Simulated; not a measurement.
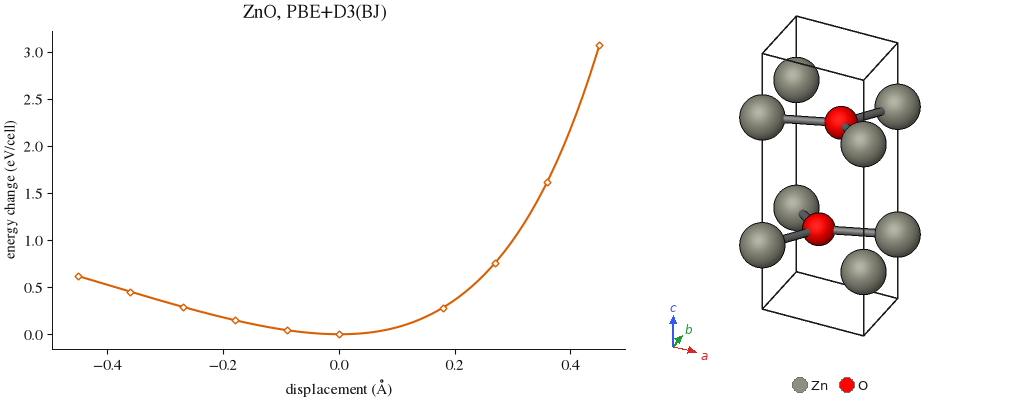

The picture above shows the energy change against displacement for ZnO, space group P6_3/mmc (No. 194). The cell is drawn beside the plot.

The given structure:
```xyz
4
Lattice="3.2663 0.0000 0.0000 -1.6331 2.8287 0.0000 0.0000 0.0000 6.1688" Properties=species:S:1:pos:R:3 pbc="T T T"
Zn    0.0000    0.0000    4.6266
Zn    0.0000    0.0000    1.5422
O     0.0000    1.8858    1.5422
O     1.6331    0.9429    4.6266
```

Method: one atom of a crystal moved along a line, all else fixed, by plane-wave density functional theory with PAW datasets, free energies less that of the undisturbed cell, pressure positive in compression; scalar-relativistic. Level: PBE with D3(BJ), no spin polarisation.

wave cutoff 420 eV; k mesh 12×12×6; occupations Gaussian; smearing width 0.05 eV; k shift (0, 0, 0) (mesh steps); start relaxed; moved atom 3; direction (0, −1, 0) (Cartesian unit vector).

From this curve and the settings, what does the calculation give for the force along the direction (sum over moved atoms), pressure and gap on the k mesh at the same points?

The force along the direction (sum over moved atoms) falls from 1.8 eV/Å at displacement −0.45 Å to −20.5 eV/Å at 0.45 Å, and changes sign near 0.00 Å. The pressure goes from 6.5 GPa at displacement −0.45 Å to 22.0 GPa at 0.45 Å, not monotonically, with a low of 0.0 GPa at 0.00 Å. The gap on the k mesh stays open and runs from 1.032 eV at displacement −0.45 Å to 0.592 eV at 0.45 Å, with its least value, 0.534 eV, at 0.27 Å.

```csv
displacement (Å),force along the direction (sum over moved atoms) (eV/Å),pressure (GPa),gap on the k mesh (eV)
-0.45,1.8,6.5,1.032
-0.36,1.8,4.7,0.977
-0.27,1.7,3.0,0.785
-0.18,1.4,1.5,0.642
-0.09,0.9,0.4,0.611
0.00,0.0,0.0,0.700
0.18,-3.7,2.5,0.547
0.27,-7.1,6.2,0.534
0.36,-12.4,12.4,0.550
0.45,-20.5,22.0,0.592
```

Run times: 9 of the runs behind this (PBE+D3(BJ) single point; inputs of 4 atoms) needed 2.1 to 8.9 s of wall time each (median 7.6 s), on one thread of AMD EPYC 9R45 (Zen 5). Launch command: `dft run input.yaml --threads 1 --pin off --max-ram 2560MiB --backend cpu --events-out ev --progress --plain --runs-dir out`. The hosts were shared, and the program was a development build.
